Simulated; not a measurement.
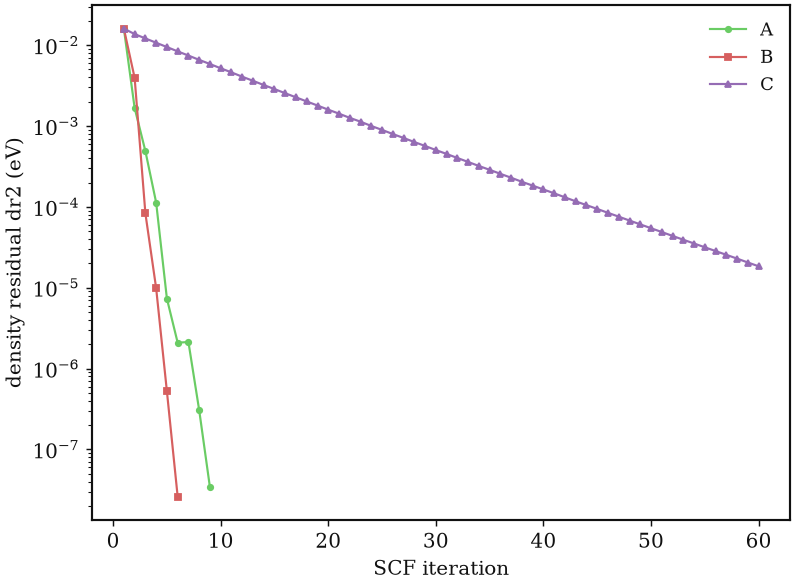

Convergence of one system under several settings.
- system: HO (P4_12_12, 16 atoms in the cell)
- method: DFT, PBE, PAW, plane waves, scalar-relativistic; cutoff 420 eV, 4×4×2 k-mesh, Fermi–Dirac smearing of 0.05 eV
All start from atomic densities corrected by a trained network.

A: Anderson, beta 1.0, history 2, no preconditioner
B: default SCF settings
C: linear mixing, beta 0.05, no preconditioner

### Which runs converged, and in how many iterations?

Run B converged in 6 iterations. Run A converged in 9 iterations. Run C stopped unconverged after 60 (slow but unfinished convergence).

### Which is quickest by iteration count?

Run B (default SCF settings), with 6 against 9 for the next.

The converged runs agree in energy within 1 meV per atom.

Run times: 3 timed runs behind this (inputs of 16 atoms; 1 unconverged or failed) lasted 1.9 to 7.5 s of wall time each, on 2 threads of Arm Neoverse V2. The hosts were shared, and the program was a development build.
